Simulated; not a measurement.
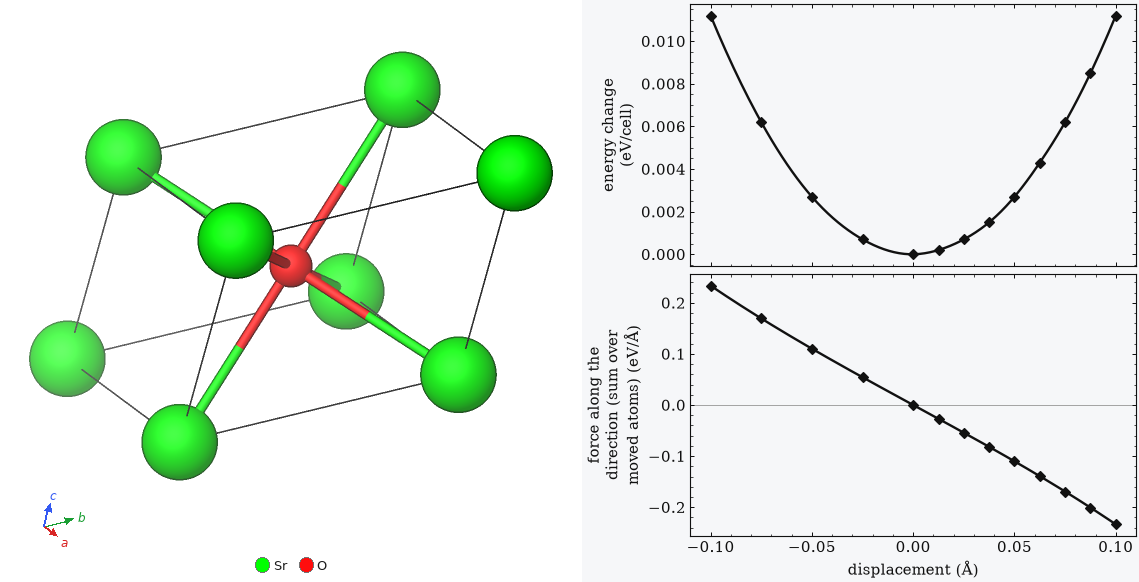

The figure shows the energy change and force along the direction (sum over moved atoms) against displacement for SrO, space group Fm-3m (No. 225). The cell is drawn beside the plot.

Starting cell:
```yaml
crystal:
  lattice:
    - [0.00000, 2.56980, 2.56980]
    - [2.56980, 0.00000, 2.56980]
    - [2.56980, 2.56980, 0.00000]
  atoms:
    - { symbol: Sr, position: [0.00000, 0.00000, 0.00000] }
    - { symbol: O, position: [0.50000, 0.50000, 0.50000] }
```

Calculation: all atoms of one element of a crystal moved along a line, all else fixed, by plane-wave density functional theory with PAW datasets, free energies less that of the undisturbed cell; scalar-relativistic. Level: PBE, no spin polarisation.

- wave cutoff: 420 eV
- k mesh: 8×8×8
- occupations: Gaussian
- smearing width: 0.05 eV
- k shift: (0, 0, 0) (mesh steps)
- start: as given
- moved element: Sr
- direction: (0, 0, −1) (Cartesian unit vector)

The points at displacement −0.075, −0.025, 0.05 and 0.1 follow from computed ones by symmetry.

Q: Where is the energy change lowest, and are there other minima?

A: The lowest computed point is at displacement 0.0000 Å (0.0000 eV/cell), in a single well.

Q: Read off the course of the force along the direction (sum over moved atoms).

A: It falls from 0.2336 eV/Å at displacement −0.1000 Å to −0.2336 eV/Å at 0.1000 Å, and changes sign near 0.000 Å.

Keep in mind: reference crystal is not relaxed.

Cost: 9 of the runs behind this (PBE single point; inputs of 2 atoms) took 0.99 to 3.3 s of wall time each (median 2.4 s), on one thread of Arm Neoverse V1. Launch command: `dft run input.yaml --threads 1 --pin off --max-ram 2560MiB --backend cpu --events-out ev --progress --plain --runs-dir out`. The hosts were shared with other jobs. The program was a development build.
